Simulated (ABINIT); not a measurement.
# Run report: HfO₂, geometry relaxation (part 2 of 2)

HfO₂ (Fm-3m, 3 atoms in the cell); Kohn-Sham DFT of a periodic cell, PBE, JTH PAW PBE v2.0, no spin polarisation (ABINIT 10.8.3); cutoff 625.86 eV, 9×9×9 k-mesh, fermi-dirac of 0.05 eV. The structure derives from an entry of the Crystallography Open Database.

Geometry of the input (Å; fractional positions):
```
0.0000  2.5575  2.5575
2.5575  0.0000  2.5575
2.5575  2.5575  0.0000
Hf 0.0000  0.0000  0.0000
O  0.7500  0.7500  0.7500
O  0.2500  0.2500  0.2500
```

Output, continued
```
 Cartesian coordinates (xcart) [bohr]
  2.16658576831276E-46  1.29077422810975E-46  8.65772989750898E-31
  7.20983206469691E+00  7.20983206469691E+00  7.20983206469691E+00
  2.40327735489897E+00  2.40327735489897E+00  2.40327735489897E+00
 Reduced coordinates (xred)
  9.00617013664756E-32  9.00617013664756E-32 -9.00617013664756E-32
  7.50000000000000E-01  7.50000000000000E-01  7.50000000000000E-01
  2.50000000000000E-01  2.50000000000000E-01  2.50000000000000E-01
 Cartesian forces (fcart) [Ha/bohr]; max,rms= 2.68430E-29 1.50972E-29 (free atoms)
  1.16708908707587E-29 -2.33417817415174E-30 -7.00253452245522E-30
  1.51721581319863E-29  1.16708908707587E-30 -1.75063363061381E-29
 -2.68430490027450E-29  1.16708908707587E-30  2.45088708285933E-29
 Gradient of E wrt nuclear positions in reduced coordinates (gred)
  4.48774203859064E-29 -2.24387101929532E-29 -4.48774203859065E-29
  7.85354856753363E-29  1.12193550964766E-29 -7.85354856753363E-29
 -1.23412906061243E-28  1.12193550964766E-29  1.23412906061243E-28
 Scale of Primitive Cell (acell) [bohr]
  6.79749485888453E+00  6.79749485888453E+00  6.79749485888453E+00
 Real space primitive translations (rprimd) [bohr]
  0.00000000000000E+00  4.80655470979794E+00  4.80655470979794E+00
  4.80655470979794E+00  0.00000000000000E+00  4.80655470979794E+00
  4.80655470979794E+00  4.80655470979794E+00  0.00000000000000E+00
 Unitary Cell Volume (ucvol) [Bohr^3]=  2.22091361015255E+02
 Angles (23,13,12)= [degrees]
  6.00000000000000E+01  6.00000000000000E+01  6.00000000000000E+01
 Lengths [Bohr]
  6.79749485888453E+00  6.79749485888453E+00  6.79749485888453E+00
 Stress tensor in cartesian coordinates (strten) [Ha/bohr^3]
  4.97831063291654E-05  0.00000000000000E+00  0.00000000000000E+00
  0.00000000000000E+00  4.97831063291376E-05  0.00000000000000E+00
  0.00000000000000E+00  0.00000000000000E+00  4.97831063291307E-05
 Total energy (etotal) [Ha]= -8.25594988849161E+01

 Difference of energy with previous step (new-old):
           Absolute (Ha)=-4.26659E-04
           Relative     =-5.16791E-06

--- Iteration: ( 3/60) Internal Cycle: (1/1)
--------------------------------------------------------------------------------

---SELF-CONSISTENT-FIELD CONVERGENCE--------------------------------------------

--- !BeginCycle
iteration_state: {dtset: 1, itime: 3, icycle: 1, }
solver: {iscf: 17, nstep: 100, nline: 4, wfoptalg: 10, }
tolerances: {tolvrs: 1.00E-09, }
...

     iter   Etot(hartree)      deltaE(h)  residm     nres2
 ETOT  1  -82.559774392534    -8.256E+01 1.114E-02 2.323E-01
 ETOT  2  -82.559658695180     1.157E-04 1.045E-04 1.479E-01
 ETOT  3  -82.559521960225     1.367E-04 1.749E-04 2.820E-03
 ETOT  4  -82.559528533103    -6.573E-06 3.570E-05 5.295E-04
 ETOT  5  -82.559529921201    -1.388E-06 1.007E-04 5.409E-05
 ETOT  6  -82.559530422128    -5.009E-07 2.516E-05 6.251E-06
 ETOT  7  -82.559530440975    -1.885E-08 7.695E-05 1.648E-07
 ETOT  8  -82.559530442160    -1.185E-09 1.747E-05 8.638E-09
 ETOT  9  -82.559530442202    -4.195E-11 5.694E-05 3.317E-11

 At SCF step    9       nres2   =  3.32E-11 < tolvrs=  1.00E-09 =>converged.

 Cartesian components of stress tensor (hartree/bohr^3)
  sigma(1 1)= -1.84913641E-06  sigma(3 2)=  0.00000000E+00
  sigma(2 2)= -1.84913641E-06  sigma(3 1)=  0.00000000E+00
  sigma(3 3)= -1.84913641E-06  sigma(2 1)=  0.00000000E+00

--- !ResultsGS
iteration_state: {dtset: 1, itime: 3, icycle: 1, }
comment   : Summary of ground state results
lattice_vectors:
- [  0.0000000,   4.7968449,   4.7968449, ]
- [  4.7968449,   0.0000000,   4.7968449, ]
- [  4.7968449,   4.7968449,   0.0000000, ]
lattice_lengths: [   6.78376,    6.78376,    6.78376, ]
lattice_angles: [ 60.000,  60.000,  60.000, ] # degrees, (23, 13, 12)
lattice_volume:   2.2074813E+02
convergence: {deltae: -4.195E-11, res2:  3.317E-11, residm:  5.694E-05, diffor: null, }
etotal    :  -8.25595304E+01
entropy   :   0.00000000E+00
fermie    :   9.69208974E-02
cartesian_stress_tensor: # hartree/bohr^3
- [ -1.84913641E-06,   0.00000000E+00,   0.00000000E+00, ]
- [  0.00000000E+00,  -1.84913641E-06,   0.00000000E+00, ]
- [  0.00000000E+00,   0.00000000E+00,  -1.84913641E-06, ]
pressure_GPa:   5.4403E-02
xred      :
- [ -1.1216E-29,   5.5117E-30,   1.1216E-29, Hf]
- [  7.5000E-01,   7.5000E-01,   7.5000E-01,  O]
- [  2.5000E-01,   2.5000E-01,   2.5000E-01,  O]
cartesian_forces: # hartree/bohr
- [  8.18616055E-30,   1.16945151E-30,  -8.18616055E-30, ]
- [ -1.11097893E-29,   2.92362877E-30,   4.09308028E-30, ]
- [  2.92362877E-30,  -4.09308028E-30,   4.09308028E-30, ]
force_length_stats: {min:   6.48492232E-30, max:   1.21954225E-29, mean:   1.01054135E-29, }
...

 Integrated electronic density in atomic spheres:
 ------------------------------------------------
 Atom  Sphere_radius  Integrated_density
    1        2.41119          9.39026067
    2        1.41465          4.63545293
    3        1.41465          4.63545293

---OUTPUT-----------------------------------------------------------------------

 Cartesian coordinates (xcart) [bohr]
  8.02395713556390E-29  5.08869221744547E-44 -2.73619751467824E-29
  7.19526741045201E+00  7.19526741045201E+00  7.19526741045201E+00
  2.39842247015067E+00  2.39842247015067E+00  2.39842247015067E+00
 Reduced coordinates (xred)
 -1.12158666625215E-29  5.51170580526777E-30  1.12158666625215E-29
  7.50000000000000E-01  7.50000000000000E-01  7.50000000000000E-01
  2.50000000000000E-01  2.50000000000000E-01  2.50000000000000E-01
 Cartesian forces (fcart) [Ha/bohr]; max,rms= 1.11098E-29 6.02012E-30 (free atoms)
  8.18616055477526E-30  1.16945150782504E-30 -8.18616055477526E-30
 -1.11097893243379E-29  2.92362876956260E-30  4.09308027738763E-30
  2.92362876956259E-30 -4.09308027738763E-30  4.09308027738763E-30
 Gradient of E wrt nuclear positions in reduced coordinates (gred)
  3.36580652894298E-29 -1.07746142795571E-45 -4.48774203859064E-29
 -3.36580652894298E-29  3.36580652894298E-29  3.92677428376681E-29
 -3.40088585566889E-45 -3.36580652894298E-29  5.60967754823830E-30
 Scale of Primitive Cell (acell) [bohr]
  6.78376317117491E+00  6.78376317117492E+00  6.78376317117492E+00
 Real space primitive translations (rprimd) [bohr]
  0.00000000000000E+00  4.79684494030134E+00  4.79684494030134E+00
  4.79684494030134E+00  0.00000000000000E+00  4.79684494030134E+00
  4.79684494030134E+00  4.79684494030134E+00  0.00000000000000E+00
 Unitary Cell Volume (ucvol) [Bohr^3]=  2.20748131171213E+02
 Angles (23,13,12)= [degrees]
  6.00000000000000E+01  6.00000000000000E+01  6.00000000000000E+01
 Lengths [Bohr]
  6.78376317117491E+00  6.78376317117492E+00  6.78376317117492E+00
 Stress tensor in cartesian coordinates (strten) [Ha/bohr^3]
 -1.84913640582929E-06  0.00000000000000E+00  0.00000000000000E+00
  0.00000000000000E+00 -1.84913640579459E-06  0.00000000000000E+00
  0.00000000000000E+00  0.00000000000000E+00 -1.84913640580847E-06
 Total energy (etotal) [Ha]= -8.25595304422024E+01

 Difference of energy with previous step (new-old):
           Absolute (Ha)=-3.15573E-05
           Relative     =-3.82237E-07

--- Iteration: ( 4/60) Internal Cycle: (1/1)
--------------------------------------------------------------------------------

---SELF-CONSISTENT-FIELD CONVERGENCE--------------------------------------------

--- !BeginCycle
iteration_state: {dtset: 1, itime: 4, icycle: 1, }
solver: {iscf: 17, nstep: 100, nline: 4, wfoptalg: 10, }
tolerances: {tolvrs: 1.00E-09, }
...

     iter   Etot(hartree)      deltaE(h)  residm     nres2
 ETOT  1  -82.559530798569    -8.256E+01 4.196E-05 2.986E-04
 ETOT  2  -82.559530651036     1.475E-07 2.970E-05 1.910E-04
 ETOT  3  -82.559530474422     1.766E-07 7.868E-06 3.421E-06
 ETOT  4  -82.559530483478    -9.056E-09 2.140E-05 6.524E-07
 ETOT  5  -82.559530485387    -1.908E-09 7.344E-06 7.077E-08
 ETOT  6  -82.559530486046    -6.593E-10 1.521E-05 8.330E-09
 ETOT  7  -82.559530486073    -2.674E-11 6.833E-06 1.913E-10

 At SCF step    7       nres2   =  1.91E-10 < tolvrs=  1.00E-09 =>converged.

 Cartesian components of stress tensor (hartree/bohr^3)
  sigma(1 1)=  1.44738019E-08  sigma(3 2)=  0.00000000E+00
  sigma(2 2)=  1.44738019E-08  sigma(3 1)=  0.00000000E+00
  sigma(3 3)=  1.44738019E-08  sigma(2 1)=  0.00000000E+00

--- !ResultsGS
iteration_state: {dtset: 1, itime: 4, icycle: 1, }
comment   : Summary of ground state results
lattice_vectors:
- [  0.0000000,   4.7971907,   4.7971907, ]
- [  4.7971907,   0.0000000,   4.7971907, ]
- [  4.7971907,   4.7971907,   0.0000000, ]
lattice_lengths: [   6.78425,    6.78425,    6.78425, ]
lattice_angles: [ 60.000,  60.000,  60.000, ] # degrees, (23, 13, 12)
lattice_volume:   2.2079586E+02
convergence: {deltae: -2.674E-11, res2:  1.913E-10, residm:  6.833E-06, diffor: null, }
etotal    :  -8.25595305E+01
entropy   :   0.00000000E+00
fermie    :   9.67938635E-02
cartesian_stress_tensor: # hartree/bohr^3
- [  1.44738019E-08,   0.00000000E+00,   0.00000000E+00, ]
- [  0.00000000E+00,   1.44738019E-08,   0.00000000E+00, ]
- [  0.00000000E+00,   0.00000000E+00,   1.44738019E-08, ]
pressure_GPa:  -4.2583E-04
xred      :
- [ -1.6782E-29,   5.4587E-30,   1.8678E-29, Hf]
- [  7.5000E-01,   7.5000E-01,   7.5000E-01,  O]
- [  2.5000E-01,   2.5000E-01,   2.5000E-01,  O]
cartesian_forces: # hartree/bohr
- [ -9.13568149E-32,   5.48140889E-32,   9.13568149E-32, ]
- [  2.37527719E-31,   1.64442267E-31,  -2.37527719E-31, ]
- [ -1.46170904E-31,  -2.19256356E-31,   1.46170904E-31, ]
force_length_stats: {min:   1.40345002E-31, max:   3.74005472E-31, mean:   2.71896504E-31, }
...

 Integrated electronic density in atomic spheres:
 ------------------------------------------------
 Atom  Sphere_radius  Integrated_density
    1        2.41119          9.39033643
    2        1.41465          4.63571198
    3        1.41465          4.63571198

---OUTPUT-----------------------------------------------------------------------

 Cartesian coordinates (xcart) [bohr]
  1.15786732367343E-28  9.09590237578953E-30 -5.43182303829829E-29
  7.19578598069092E+00  7.19578598069092E+00  7.19578598069092E+00
  2.39859532689697E+00  2.39859532689697E+00  2.39859532689697E+00
 Reduced coordinates (xred)
 -1.67815990643606E-29  5.45867398110918E-30  1.86776884700622E-29
  7.50000000000000E-01  7.50000000000000E-01  7.50000000000000E-01
  2.50000000000000E-01  2.50000000000000E-01  2.50000000000000E-01
 Cartesian forces (fcart) [Ha/bohr]; max,rms= 2.37528E-31 1.66794E-31 (free atoms)
 -9.13568148702855E-32  5.48140889221713E-32  9.13568148702855E-32
  2.37527718662742E-31  1.64442266766514E-31 -2.37527718662742E-31
 -1.46170903792457E-31 -2.19256355688685E-31  1.46170903792457E-31
 Gradient of E wrt nuclear positions in reduced coordinates (gred)
 -7.01209693529788E-31  1.67000154822735E-47  1.75302423382447E-31
  3.50604846764894E-31  1.61105399016167E-47 -1.92832665720692E-30
  3.50604846764894E-31 -1.53558360255221E-47  1.75302423382447E-30
 Scale of Primitive Cell (acell) [bohr]
  6.78425208388486E+00  6.78425208388486E+00  6.78425208388486E+00
 Real space primitive translations (rprimd) [bohr]
  0.00000000000000E+00  4.79719065379395E+00  4.79719065379395E+00
  4.79719065379395E+00  0.00000000000000E+00  4.79719065379395E+00
  4.79719065379395E+00  4.79719065379395E+00  0.00000000000000E+00
 Unitary Cell Volume (ucvol) [Bohr^3]=  2.20795863238002E+02
 Angles (23,13,12)= [degrees]
  6.00000000000000E+01  6.00000000000000E+01  6.00000000000000E+01
 Lengths [Bohr]
  6.78425208388486E+00  6.78425208388486E+00  6.78425208388486E+00
 Stress tensor in cartesian coordinates (strten) [Ha/bohr^3]
  1.44738019416946E-08  0.00000000000000E+00  0.00000000000000E+00
  0.00000000000000E+00  1.44738019486335E-08  0.00000000000000E+00
  0.00000000000000E+00  0.00000000000000E+00  1.44738019347557E-08
 Total energy (etotal) [Ha]= -8.25595304860726E+01

 Difference of energy with previous step (new-old):
           Absolute (Ha)=-4.38702E-08
           Relative     =-5.31377E-10

 At Broyd/MD step   4, gradients are converged :
  max grad (force/stress) = 1.4474E-06 < tolmxf= 5.0000E-05 ha/bohr (free atoms)

================================================================================

 ----iterations are completed or convergence reached----

 Mean square residual over all n,k,spin=   30.662E-09; max=  68.329E-07
 reduced coordinates (array xred) for    3 atoms
      -0.000000000000      0.000000000000      0.000000000000
       0.750000000000      0.750000000000      0.750000000000
       0.250000000000      0.250000000000      0.250000000000
 rms dE/dt=  1.0070E-30; max dE/dt=  1.5777E-30; dE/dt below (all hartree)
    1       0.000000000000      0.000000000000      0.000000000000
    2       0.000000000000      0.000000000000     -0.000000000000
    3       0.000000000000      0.000000000000      0.000000000000

 cartesian coordinates (angstrom) at end:
    1      0.00000000000000     0.00000000000000    -0.00000000000000
    2      3.80784595293364     3.80784595293364     3.80784595293364
    3      1.26928198431121     1.26928198431121     1.26928198431121

 cartesian forces (hartree/bohr) at end:
    1     -0.00000000000000     0.00000000000000     0.00000000000000
    2      0.00000000000000     0.00000000000000    -0.00000000000000
    3     -0.00000000000000    -0.00000000000000     0.00000000000000
 frms,max,avg= 1.6679396E-31 2.3752772E-31   0.000E+00  0.000E+00  0.000E+00 h/b

 cartesian forces (eV/Angstrom) at end:
    1     -0.00000000000000     0.00000000000000     0.00000000000000
    2      0.00000000000000     0.00000000000000    -0.00000000000000
    3     -0.00000000000000    -0.00000000000000     0.00000000000000
 frms,max,avg= 8.5768903E-30 1.2214166E-29   0.000E+00  0.000E+00  0.000E+00 e/A
 length scales=  6.784252083885  6.784252083885  6.784252083885 bohr
              =  3.590071593378  3.590071593378  3.590071593378 angstroms
 Fermi (or HOMO) energy (eV) =   2.63390   Average Vxc (eV)= -11.83825
 Eigenvalues (   eV  ) for nkpt=  35  k points:
 kpt#   1, nband= 16, wtk=  0.00137, kpt=  0.0000  0.0000  0.0000 (reduced coord)
 -61.12973  -29.59835  -29.59835  -29.59835  -18.63559  -15.63852   -5.25024   -5.25024
  -5.25024   -0.53916   -0.53916   -0.53916    3.95120    3.95120    5.86465   10.45723
 prteigrs : prtvol=0 or 1, do not print more k-points.

--- !EnergyTerms
iteration_state     : {dtset: 1, itime: 4, icycle: 1, }
comment             : Components of total free energy in Hartree
kinetic             :  2.05437677036909E+01
hartree             :  1.32681311702214E+01
xc                  : -1.50032143914662E+01
Ewald energy        : -6.77348801041364E+01
psp_core            :  1.10885210544493E+01
local_psp           : -2.71656516261390E+01
PAW spherical_terms : -1.75562024428639E+01
internal            : -8.25595286362439E+01
'-kT*entropy'       : -5.01064622153835E-15
total_energy        : -8.25595286362439E+01
total_energy_eV     : -2.24655922200696E+03
...

--- !EnergyTermsDC
iteration_state     : {dtset: 1, itime: 4, icycle: 1, }
comment             : '"Double-counting" decomposition of free energy'
band_energy         : -1.47985022523988E+01
Ewald energy        : -6.77348801041364E+01
psp_core            :  1.10885210544493E+01
xc_dc               : -1.65747614391861E+01
PAW spherical_terms :  5.46009225519937E+00
internal            : -8.25595304860726E+01
'-kT*entropy'       : -5.01064622153835E-15
total_energy_dc     : -8.25595304860726E+01
total_energy_dc_eV  : -2.24655927234337E+03
...

--- !EnergyTermsWithPAWCore
iteration_state     : {dtset: 1, itime: 4, icycle: 1, }
comment             : 'Components of total free energy, including PAW core contributions'
Total energy        : -1.52292344085919E+04
Total energy DC     : -1.52292344104417E+04
Total energy (eV)   : -4.14408579722778E+05
Total energy DC (eV): -4.14408579773115E+05
...

 Cartesian components of stress tensor (hartree/bohr^3)
  sigma(1 1)=  1.44738019E-08  sigma(3 2)=  0.00000000E+00
  sigma(2 2)=  1.44738019E-08  sigma(3 1)=  0.00000000E+00
  sigma(3 3)=  1.44738019E-08  sigma(2 1)=  0.00000000E+00

-Cartesian components of stress tensor (GPa)         [Pressure= -4.2583E-04 GPa]
- sigma(1 1)=  4.25833955E-04  sigma(3 2)=  0.00000000E+00
- sigma(2 2)=  4.25833955E-04  sigma(3 1)=  0.00000000E+00
- sigma(3 3)=  4.25833955E-04  sigma(2 1)=  0.00000000E+00

== END DATASET(S) ==============================================================
================================================================================

 -outvars: echo values of variables after computation  --------
            acell      6.7842520839E+00  6.7842520839E+00  6.7842520839E+00 Bohr
           etotal     -8.2559530486E+01
            fcart     -9.1356814870E-32  5.4814088922E-32  9.1356814870E-32
                       2.3752771866E-31  1.6444226677E-31 -2.3752771866E-31
                      -1.4617090379E-31 -2.1925635569E-31  1.4617090379E-31
            rprim      0.0000000000E+00  7.0710678119E-01  7.0710678119E-01
                       7.0710678119E-01  0.0000000000E+00  7.0710678119E-01
                       7.0710678119E-01  7.0710678119E-01  0.0000000000E+00
           strten      1.4473801942E-08  1.4473801949E-08  1.4473801935E-08
                       0.0000000000E+00  0.0000000000E+00  0.0000000000E+00
           xangst      6.1271700052E-29  4.8133442466E-30 -2.8743969636E-29
                       3.8078459529E+00  3.8078459529E+00  3.8078459529E+00
                       1.2692819843E+00  1.2692819843E+00  1.2692819843E+00
             xred     -1.6781599064E-29  5.4586739811E-30  1.8677688470E-29
                       7.5000000000E-01  7.5000000000E-01  7.5000000000E-01
                       2.5000000000E-01  2.5000000000E-01  2.5000000000E-01
 Calculation completed.
```

Trajectory as extended XYZ (Å, eV, eV/Å), 4 frames, from step=0 to step=3
```
3
Lattice="0.0000 2.5575 2.5575 2.5575 0.0000 2.5575 2.5575 2.5575 0.0000" Properties=species:S:1:pos:R:3:forces:R:3 step=0 energy=-2246.54680
Hf    0.0000    0.0000    0.0000    0.0000   0.0000   0.0000
O     3.8363    3.8363    3.8363    0.0000   0.0000   0.0000
O     1.2788    1.2788    1.2788    0.0000   0.0000   0.0000
3
Lattice="0.0000 2.5435 2.5435 2.5435 0.0000 2.5435 2.5435 2.5435 0.0000" Properties=species:S:1:pos:R:3:forces:R:3 step=1 energy=-2246.55841
Hf    0.0000    0.0000    0.0000    0.0000   0.0000   0.0000
O     3.8153    3.8153    3.8153    0.0000   0.0000   0.0000
O     1.2718    1.2718    1.2718    0.0000   0.0000   0.0000
3
Lattice="0.0000 2.5384 2.5384 2.5384 0.0000 2.5384 2.5384 2.5384 0.0000" Properties=species:S:1:pos:R:3:forces:R:3 step=2 energy=-2246.55927
Hf    0.0000    0.0000    0.0000    0.0000   0.0000   0.0000
O     3.8076    3.8076    3.8076    0.0000   0.0000   0.0000
O     1.2692    1.2692    1.2692    0.0000   0.0000   0.0000
3
Lattice="0.0000 2.5386 2.5386 2.5386 0.0000 2.5386 2.5386 2.5386 0.0000" Properties=species:S:1:pos:R:3:forces:R:3 step=3 energy=-2246.55927
Hf    0.0000    0.0000    0.0000    0.0000   0.0000   0.0000
O     3.8078    3.8078    3.8078    0.0000   0.0000   0.0000
O     1.2693    1.2693    1.2693    0.0000   0.0000   0.0000
```

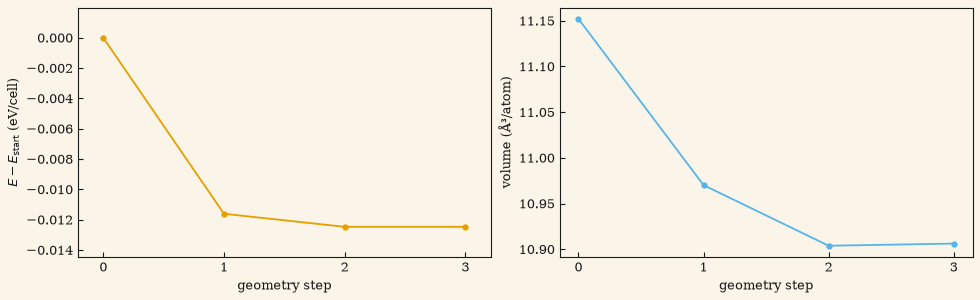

Progress of the relaxation, step by step (steps are counted from 0).

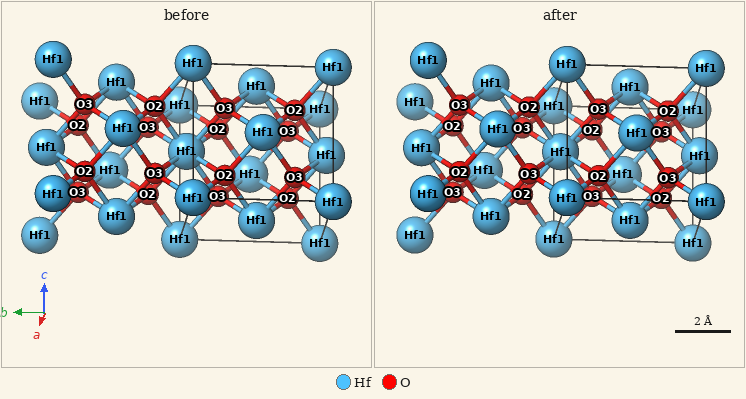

Before (left) and after (right) the relaxation, at one scale (ball-and-stick view of the cell 4 times as large as that of the calculation, set on its symmetry axes, repeated 1 × 2 × 1, seen at an oblique angle). The energy falls by 12.5 meV per cell of the calculation in 3 geometry steps. All forces vanish by symmetry, so only the cell relaxes. The atoms keep their places relative to the cell (all moves are under 0.005 Å). The drawn cell changes as follows: a = b = c 5.115 → 5.077 Å (−0.7 %); the volume changes by −2.2 %. Among the contacts that change: Hf1–O2 2.215 → 2.198 Å. The space group stays Fm-3m (No. 225). (Atoms are counted from 1 in the order of the input.)

Command: `abinit run.abi > log 2>&1`.
